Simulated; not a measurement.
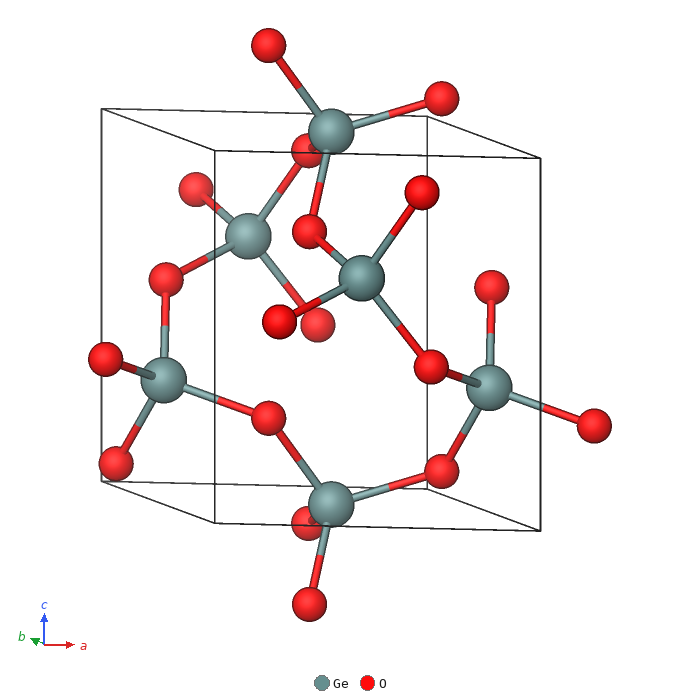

System GeO₂ (space group P3_221, No. 154); source of the atomic positions: the geometry relaxed with the program, DFT r2SCAN, scalar-relativistic, plane waves, PAW.

Bonds are taken as Ge–O below 2 Å. Simplification: prune 0- and 1-connected atoms, fold 2-connected ones into links.

What kind of net remains, and which atoms are its nodes?

Answer. A uninodal 4-connected, three-periodic net: Ge is a 4-connected node. O becomes part of the edges.

Name the underlying net.

Answer. It is the qtz net, known from quartz.

Is the net interpenetrated?

Answer. It is a single net, without interpenetration.

Give the first eight terms of the coordination sequence (nodes one, two, three … edges away).

Answer. Ge: 4, 12, 30, 52, 80, 116, 156, 204.

The simplified net, drawn on the atoms' positions. Nodes are coloured by element. Edges to nodes outside the piece are drawn as stubs.

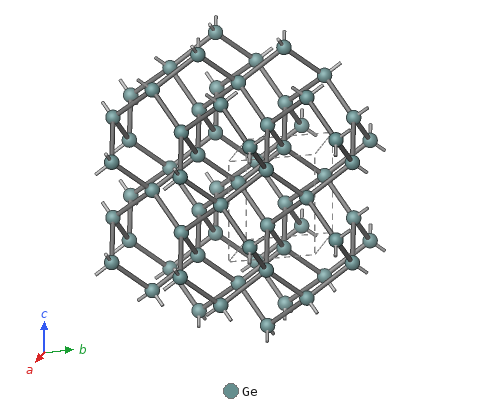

Time and hardware: the r2SCAN cell relaxation behind this (9 atoms in its input) took 60 s on 2 threads of Arm Neoverse V2, with a peak memory of 0.68 GiB. The host was shared with other jobs. The program was a development build.
